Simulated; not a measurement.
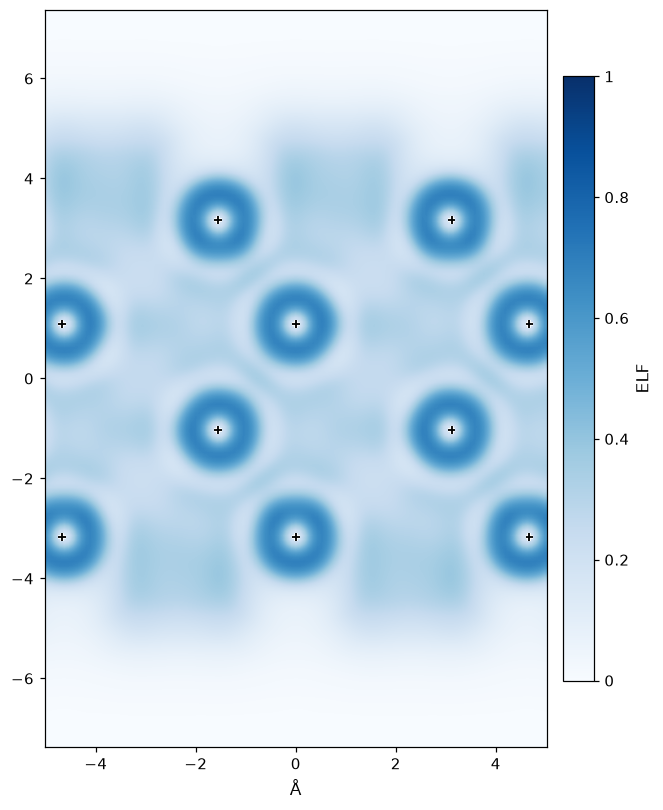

The electron localisation function on a plane through atoms (crosses mark nuclei in the plane).

Level of theory: DFT PBE+D3(BJ), scalar-relativistic, plane waves, PAW.

Candidates:
A. Ge (slab), a = 8.06 Å, b = 8.06 Å, c = 20.11 Å, α = 90.00°, β = 90.00°, γ = 120.00°. 
B. Ge16CS2 (slab), a = 8.06 Å, b = 8.06 Å, c = 25.34 Å, α = 90.00°, β = 90.00°, γ = 120.00°. 
C. Ru (slab), a = 5.40 Å, b = 5.40 Å, c = 23.40 Å, α = 90.00°, β = 90.00°, γ = 120.00°. Relaxed with some atoms or directions held in place (force components of up to 0.5 eV/Å remain); computed without spin polarisation.

> Which system is this?

Candidate C: Ru on the (110) plane of the calculation cell, a cut from vacuum to vacuum, which holds Ru. Ru–Ru (2.60 Å): the ELF is about 0.35 at the midpoint. Ru–Ru (2.64 Å): the ELF is about 0.35 at the midpoint.

Timing: 3 timed runs behind this (PBE+D3(BJ) relaxation; inputs of 16 to 19 atoms) took 39 s to 2.3 min of wall time each, on 4 threads of various Arm Neoverse and Intel Xeon processors. The hosts were shared, and the program was a development build.
